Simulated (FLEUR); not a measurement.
System: Si (space group I4_1/amd).

Calculation (FLEUR MaX-R8.1 (later development tree)): all-electron LAPW DFT, no spin polarisation; energies at scaled volumes of the given cell, shape and fractions fixed, counted from the fit's minimum, third-order Birch-Murnaghan fit. All runs: no spin polarisation.

k mesh 11×11×11; occupations Fermi–Dirac; smearing width 0.05 eV; potentials all electron.

Predict the energy against volume, with one curve for each functional. The cases: SCAN; LDA.

The fitted equilibrium volumes, smallest first, are LDA 14.825, SCAN 14.981 Å³/atom. The fitted bulk moduli, smallest first, are LDA 116.8, SCAN 119.1 GPa.

SCAN:
| volume (Å³/atom) | energy (meV/atom) |
| --- | --- |
| 14.053 | 24.02 |
| 14.352 | 10.62 |
| 14.950 | 0.03 |
| 15.548 | 7.45 |
| 15.847 | 16.80 |

LDA:
| volume (Å³/atom) | energy (meV/atom) |
| --- | --- |
| 14.053 | 16.21 |
| 14.352 | 5.85 |
| 14.950 | 0.37 |
| 15.548 | 11.75 |
| 15.847 | 22.63 |

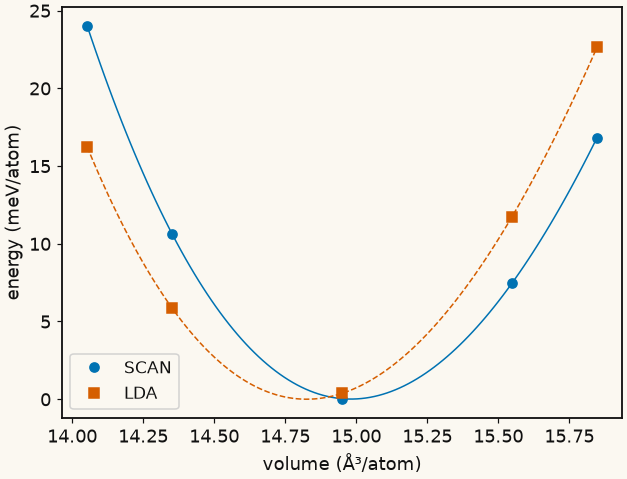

Caveats: the atomic fractions, and in a volume scan the shape, are frozen while scaling, which makes layered, chain and framework solids too stiff.
